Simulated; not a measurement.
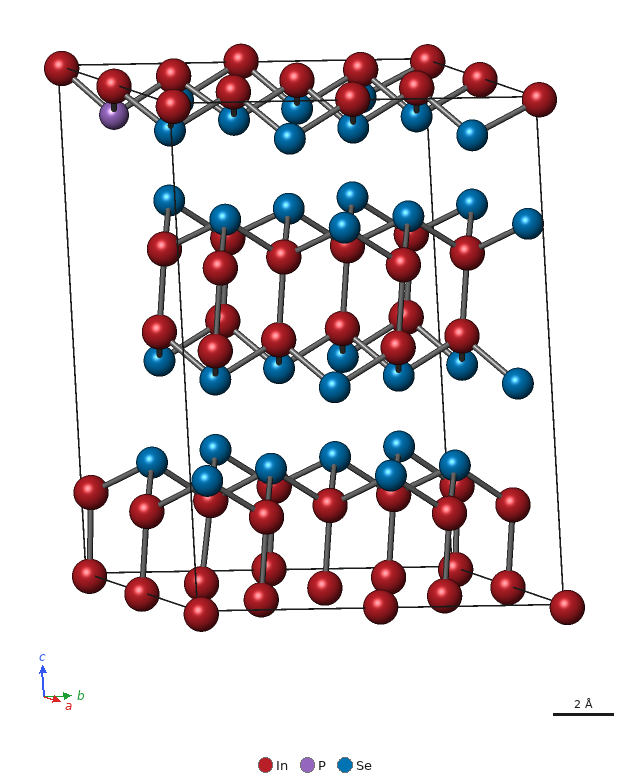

Figure 1. The input geometry (ball-and-stick view of the cell of the calculation, seen slightly off an axis). An atom can appear more than once, as a periodic image.

In32PSe31 (charge −1): single-point calculation (part 1 of 3)

The run: single-point calculation of In32PSe31 (defect cell, 64 atoms in the cell, total charge −1). Method and program: DFT PBE, scalar-relativistic, plane waves, PAW, spin-polarised.

The structure derives from an entry of the Crystallography Open Database.

**What the program printed**
```
Engine: dft, aarch64-unknown-linux-gnu
Pseudopotentials: kind: paw
Pseudopotential: In, paw, valence charge 13, recommended cutoff 420 eV (normal), In.paw
Pseudopotential: P, paw, valence charge 5, recommended cutoff 420 eV (normal), P.paw
Pseudopotential: Se, paw, valence charge 16, recommended cutoff 420 eV (normal), Se.paw
Functional definition: PBE
  parameter kappa = 0.804
  parameter beta = 0.06672455060314922
  exchange = pbe_x(kappa = kappa, mu = beta*pi^2/3)
  correlation = pbe_c(beta = beta)
Crystal: 64 atoms, lattice volume = 1871.169 Å³
Basis set: ecut = 420 eV, 36627 PW (Γ), exchange–correlation on 108×192×240 points (8 copies of the dense FFT grid, shifted against one another)
Bands: 552, of which v1, the nominal top of the filled ones, is band 459 counted from 1 (458 counted from 0)
Symmetry: 1 space group operations
Space group: P1 (ITA 1), of the structure as read, at distance tolerance 1.2e-4 Å
Magnetic group: BNS 1.1 (UNI 1), of the structure as read, at distance tolerance 1.2e-4 Å
k-points: 2
Non-local potential: In, projectors of the file, l = 0: 2, l = 1: 2, l = 2: 2, l = 3: 2
Non-local potential: P, projectors of the file, l = 0: 2, l = 1: 2, l = 2: 2
Non-local potential: Se, projectors of the file, l = 0: 2, l = 1: 2, l = 2: 3, l = 3: 1
PAW form: soft (Blöchl's): semilocal exchange-correlation on the pseudo side does not see the compensation charge
PAW one-centre angular grid: In, 590 points (default); XC on 64 Gauss nodes
PAW one-centre angular grid: P, 110 points (default); XC on 64 Gauss nodes
PAW one-centre angular grid: Se, 590 points (default); XC on 64 Gauss nodes
Starting moments: Σ|m| = 0.8 μB on 4 of 64 sites
Initial wavefunctions: pseudopotential atomic-orbital guess
Functional: x = pbe(κ = 0.804, μ = 0.2195149727645171), c = pbe(β = 0.06672455060314922)
SCF iter   1: F=—  HF=-349497.716304 eV  |F-HF|=—  |Δ(HF+E_count)|=         —  Δρ=2.62e-2 (↑2.55e-2 ↓2.62e-2)  dr2=2.77e2  dr2_m=7.49e-2  M=0.013 μB ∫|m|=0.116 μB  β_m=0.30  ethr=3.10e-3  ⟨swp⟩=6.0  Hψ=8752  notcnv=0  defer=22
preconditioner: auto → Resta (q_TF=auto, 2.423 Å⁻¹)  ε∞=3.2  [insulator: Δε(μ)=0.144 eV  Ē_g=14.433 eV  σ=0.050 eV  W_gap=0.96  n_scr=444 (ndim 8)  ℏωp=21.2 eV  f_vac=0.026  D(μ)=2.04/eV (n_scr^D=2)  ε∞_Penn≈3.2]
spin=Collinear: Resta preconditioning applied to the charge; magnetization (m = ρ↑ − ρ↓) channel mixes plain (no charge-response kernel on spin).
SCF iter   2: F=—  HF=-349458.035253 eV  |F-HF|=—  |Δ(HF+E_count)|=    3.97e1  Δρ=1.30e-2 (↑1.25e-2 ↓1.30e-2)  dr2=2.91e1  dr2_m=3.74e-2  M=0.000 μB ∫|m|=0.078 μB  β_m=0.30  ethr=3.10e-3  ⟨swp⟩=3.0  Hψ=3805  notcnv=0  defer=342
SCF iter   3: F=—  HF=-349452.544840 eV  |F-HF|=—  |Δ(HF+E_count)|=    5.49e0  Δρ=7.95e-3 (↑7.72e-3 ↓7.95e-3)  dr2=4.29e0  dr2_m=1.88e-2  M=0.000 μB ∫|m|=0.058 μB  β_m=0.30  ethr=3.10e-3  ⟨swp⟩=2.5  Hψ=2610  notcnv=0  defer=350
SCF iter   4: F=—  HF=-349451.535035 eV  |F-HF|=—  |Δ(HF+E_count)|=    1.01e0  Δρ=4.74e-3 (↑4.66e-3 ↓4.74e-3)  dr2=1.34e0  dr2_m=9.41e-3  M=0.000 μB ∫|m|=0.046 μB  β_m=0.30  ethr=4.67e-4  ⟨swp⟩=4.5  Hψ=2364  notcnv=0  defer=350
SCF iter   5: F=—  HF=-349451.201552 eV  |F-HF|=—  |Δ(HF+E_count)|=   3.33e-1  Δρ=1.14e-3 (↑1.14e-3 ↓9.84e-4)  dr2=1.28e-1  dr2_m=4.72e-3  M=0.000 μB ∫|m|=0.037 μB  β_m=0.30  ethr=1.46e-4  ⟨swp⟩=4.0  Hψ=4624  notcnv=0  defer=350
SCF iter   6: F=—  HF=-349451.207310 eV  |F-HF|=—  |Δ(HF+E_count)|=   5.76e-3  Δρ=7.10e-4 (↑7.10e-4 ↓6.81e-4)  dr2=2.54e-2  dr2_m=2.38e-3  M=0.000 μB ∫|m|=0.029 μB  β_m=0.30  ethr=1.39e-5  ⟨swp⟩=2.5  Hψ=3712  notcnv=0  defer=350
SCF iter   7: F=—  HF=-349451.216503 eV  |F-HF|=—  |Δ(HF+E_count)|=   9.19e-3  Δρ=3.88e-4 (↑3.88e-4 ↓3.87e-4)  dr2=5.83e-3  dr2_m=1.20e-3  M=0.000 μB ∫|m|=0.023 μB  β_m=0.30  ethr=2.77e-6  ⟨swp⟩=2.0  Hψ=3114  notcnv=0  defer=350
Mixer restart at iter 7: flushing history
spin-set hold released at iteration 7 (site moments contracting): the magnetisation degrees of freedom join the quasi-Newton model from the next iteration; the mixer history was flushed
SCF iter   8: F=—  HF=-349451.217949 eV  |F-HF|=—  |Δ(HF+E_count)|=   1.45e-3  Δρ=2.84e-4 (↑2.84e-4 ↓2.81e-4)  dr2=3.27e-3  dr2_m=6.10e-4  M=0.000 μB ∫|m|=0.018 μB  β_m=0.61  ethr=6.35e-7  ⟨swp⟩=2.0  Hψ=3306  notcnv=0  defer=350
SCF iter   9: F=—  HF=-349451.221830 eV  |F-HF|=—  |Δ(HF+E_count)|=   3.88e-3  Δρ=6.46e-5 (↑6.46e-5 ↓6.33e-5)  dr2=6.35e-4  dr2_m=8.59e-6  M=0.000 μB ∫|m|=0.006 μB  β_m=0.66  ethr=3.56e-7  ⟨swp⟩=2.0  Hψ=2440  notcnv=0  defer=350
SCF iter  10: F=—  HF=-349451.222471 eV  |F-HF|=—  |Δ(HF+E_count)|=   6.41e-4  Δρ=2.96e-5 (↑2.95e-5 ↓2.96e-5)  dr2=3.41e-4  dr2_m=1.35e-6  M=0.000 μB ∫|m|=0.002 μB  β_m=0.65  ethr=6.91e-8  ⟨swp⟩=3.0  Hψ=3886  notcnv=0  defer=350
SCF iter  11: F=—  HF=-349451.222583 eV  |F-HF|=—  |Δ(HF+E_count)|=   1.12e-4  Δρ=1.76e-5 (↑1.76e-5 ↓1.68e-5)  dr2=6.38e-5  dr2_m=1.76e-6  M=-0.000 μB ∫|m|=0.001 μB  β_m=0.70  ethr=3.72e-8  ⟨swp⟩=3.0  Hψ=2328  notcnv=0  defer=350
SCF iter  12: F=—  HF=-349451.223149 eV  |F-HF|=—  |Δ(HF+E_count)|=   5.66e-4  Δρ=7.42e-6 (↑7.19e-6 ↓7.42e-6)  dr2=8.68e-6  dr2_m=2.08e-7  M=-0.000 μB ∫|m|=0.000 μB  β_m=0.70  ethr=6.95e-9  ⟨swp⟩=2.0  Hψ=2661  notcnv=0  defer=350
SCF iter  13: F=—  HF=-349451.223155 eV  |F-HF|=—  |Δ(HF+E_count)|=   6.54e-6  Δρ=1.81e-6 (↑1.81e-6 ↓1.75e-6)  dr2=3.59e-7  dr2_m=7.77e-9  M=-0.000 μB ∫|m|=0.000 μB  β_m=0.78  ethr=9.45e-10  ⟨swp⟩=3.0  Hψ=3394  notcnv=0  defer=350
SCF iter  14: F=—  HF=-349451.223156 eV  |F-HF|=—  |Δ(HF+E_count)|=   6.23e-7  Δρ=8.35e-7 (↑7.27e-7 ↓8.35e-7)  dr2=1.14e-7  dr2_m=1.09e-9  M=-0.000 μB ∫|m|=0.000 μB  β_m=0.82  ethr=1.09e-11  ⟨swp⟩=16.0  Hψ=13622  notcnv=0
SCF iter  15: F=-349451.223156 eV  HF=-349451.223156 eV  |F-HF|=1.80e-9  |Δ(HF+E_count)|=   1.14e-7  Δρ=2.66e-7 (↑2.66e-7 ↓2.51e-7)  dr2=1.32e-8  dr2_m=4.49e-11  M=-0.000 μB ∫|m|=0.000 μB  ethr=1.09e-11  ⟨swp⟩=3.0  Hψ=5896  notcnv=0
SCF 1 converged in 15 iterations: F = -349451.223156 eV  dr2 = 1.32e-8
  greatest PAW one-centre occupation: 1.000 electrons in one spin orbital (limit 2), on the Se atom at site 53 (counted from 0), in its partial waves of l = 2
```

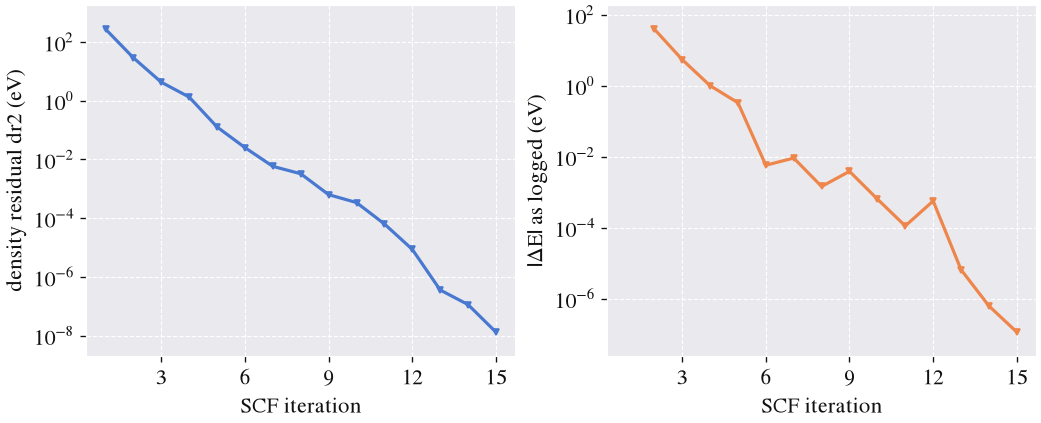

Figure 2. Convergence of the self-consistent field: density residual dr2 and size of the energy change against the SCF iteration. The residual falls at every step.

```
WARN: the starting moments were not kept: the SCF closed with an absolute magnetisation of 2.4e-5 μB, where they sum to 0.8 μB in size (4 sites). That is at most 0.1 of that sum. Measured as dr2_m measures the in/out step, that magnetisation stands 1.0e-11 eV from none, at or under the dr2_threshold of 1.0e-7 eV: it is no larger than a step whose dr2_m would equal this threshold. The system may hold no moment; this SCF shows only that its start led to no more than that. To try another start: raise the starting moments (crystal.atoms[].spin, magnetization.per_species, magnetization.initial_magnetization, or on a non-collinear deck that types none of these the spinor_matrix: blocks that start its atoms; where the total moment is fixed, keep their sum and leave initial_magnetization as it is; typed ones take the place of any that the run laid by itself, positive ones on a crystal's lanthanoids without a Hubbard term where scf.initial_density.shell_occupations: [] is typed) or, if the notice of its spin-set hold's release reads "site moments contracting" or "site moments show no strong build", lengthen the hold (scf.mixing.spin_hold: { on: { confirm: 4 } }). Each may lead to a state that holds a moment. A second SCF, from the converged charge density, with the starting moments and any scf.initial_density.shell_occupations laid on it anew, would have followed, and was not run: the deck does not ask for one (magnetization.retry_lost_moments is false, the default). To let it run, set magnetization.retry_lost_moments: true and run the deck again, where that key's refused combinations let it; where memory then withholds it, that run's warning says so.
SCF converged after 15 iterations
Magnetization: -0.0000 μB (459.0000 up, 459.0000 down)
Absolute magnetization: 0.0000 μB (∫|ρ↑−ρ↓|, with the PAW one-centre terms)
Spin contamination: 0.0000 ħ² per cell (⟨S²⟩ above its minimum at these occupations)
Per-site moments (μB) at R_I (Å): [(1.534042408842254e-7, 1.0378854360831018), (1.5687519781687797e-7, 1.037978294275852), (1.695899522290094e-7, 1.0385324782370358), (1.5587241886636644e-8, 1.0930415261130746), (-4.376472815545812e-8, 1.0873713279636708), (1.2169092837111979e-8, 1.0931772872078473), (-2.3186029583204464e-8, 1.0874068932764063), (2.333008684779659e-8, 1.0940871313379124), (-2.7271264580261566e-8, 1.0875683376504772), (1.2175569850499409e-8, 1.0941607339889678), (-2.2247987414836415e-8, 1.088199545399242), (3.42446016126341e-8, 1.0941425742375077), (-3.525895290665417e-8, 1.0902132792490722), (2.7415021386939977e-8, 1.0936348276385315), (1.3026288999737127e-8, 1.0932210809135492), (2.7461374453736845e-9, 1.0934344326143088), (1.4368284745493378e-7, 1.0980004647792263), (1.4500763363204372e-7, 1.098413006952512), (1.5851128993678223e-7, 1.09825313993658), (8.701020724049343e-9, 1.092160775700672), (-1.0224285738866153e-8, 1.0925994025062822), (4.691467322391997e-9, 1.0917341741941569), (1.5094624314986046e-8, 1.091267597656113), (-7.261905616072004e-9, 1.0928245655084359), (1.8929352793220756e-8, 1.091334720917095), (-1.188899391392991e-8, 1.0936829093151068), (-5.002311787956673e-10, 1.092884204413481), (-1.1299492149510132e-8, 1.0931776732964846), (8.664020909235479e-9, 1.0932977614247976), (-1.339448137827441e-8, 1.0931710132510988), (-1.4090596184492777e-9, 1.0921972619544755), (-1.919963924386362e-8, 1.0932787030117055), (-3.5633544884060936e-6, 1.0378854360831018), (3.6652735696856574e-7, 1.0873713279636708), (1.383171091913449e-7, 1.0874068932764063), (-7.424331579491533e-8, 1.0940871313379124), (1.5208717661193986e-7, 1.0875683376504772), (-8.124179248260231e-8, 1.0941224178342814), (7.48024319508395e-8, 1.0940075079628706), (-5.00694088844867e-8, 1.0941425742375077), (-3.5837109902240575e-9, 1.093896564033979), (-3.22470151104152e-8, 1.0936348276385315), (1.4380091863321507e-7, 1.088199545399242), (-3.0684390931758547e-8, 1.0932210809135492), (1.3313520638008257e-7, 1.0884583981297844), (-4.439688405523541e-8, 1.0934344326143088), (-7.294759386030773e-8, 1.0930415261130746), (-6.390243277468723e-8, 1.0931772872078473), (-1.0395888102794983e-7, 1.0980004647792263), (3.5410366352151546e-7, 1.0925994025062822), (1.977306149726804e-7, 1.091267597656113), (3.6959029677449215e-8, 1.0927664165848472), (1.9902064878960135e-7, 1.091334720917095), (1.495088831432946e-8, 1.092160775700672), (-2.4969168076117627e-8, 1.0945142086489135), (3.627748561429177e-9, 1.0931776732964846), (2.346106402490272e-9, 1.0940634963919784), (2.6880095158138845e-8, 1.0931710132510988), (2.0056300702688995e-7, 1.092884204413481), (1.2928171063358397e-8, 1.0928426509979152), (1.8842039218075462e-7, 1.0930500844883235), (-3.9661972306649516e-9, 1.0932033867152622), (1.9379960882452883e-8, 1.0922680440619874), (1.858132015950482e-8, 1.0917341741941569)]
Free energy (F): -349451.223156 eV
Harris-Foulkes:  -349451.223156 eV  (|F-HF|=1.80e-9)
Internal energy: -349451.223156 eV  (E = F + TS)
E sigma→0 (E₀):  -349451.223156 eV
Entropy (-TS):   -0.000000 eV (-0.000 meV/atom)
Fermi energy:    7.502004 eV
--- Per-component energies (eV) ---
  E_band       = -14221.557085
  E_kinetic    = 11529.742638
  E_local      = -124426.039087  (includes V_loc(G=0)·N_el)
  E_nonlocal   = -6683.641976
  E_hartree    = 57289.120392
  E_xc         = -10187.303207
  E_vxc        = -6288.280708  (∫ρ·V_xc dr)
  E_paw        = -192780.432189  (= ΣΔE_a)
  E_vpaw       = -2931.556844  (= ΣTr[D̂ρ^β])
  E_aug_tail   = -0.017887  (compensation charges beyond the density's cutoff)
  E_ewald      = -84192.651839
  E_smearing   = -0.000000  (= −TS)
  E_closure    = -0.000000  (closes the sum)
  E_deformation_potential = -12.709738  (in the stress; not in F)
  Σ components = -349451.223156   (vs F -349451.223156, Δ=0.00e0)
```

Timing: the run behind this (64 atoms in its input) needed 4.1 min (wall time) on 8 threads of Arm Neoverse V1, with a peak memory of 12 GiB. The command was `dft run input.yaml --threads 8 --pin off --max-ram 16384MiB --backend cpu --events-out ev --progress --plain --runs-dir out`. The host was shared, so the time is rough. The program was a development build.
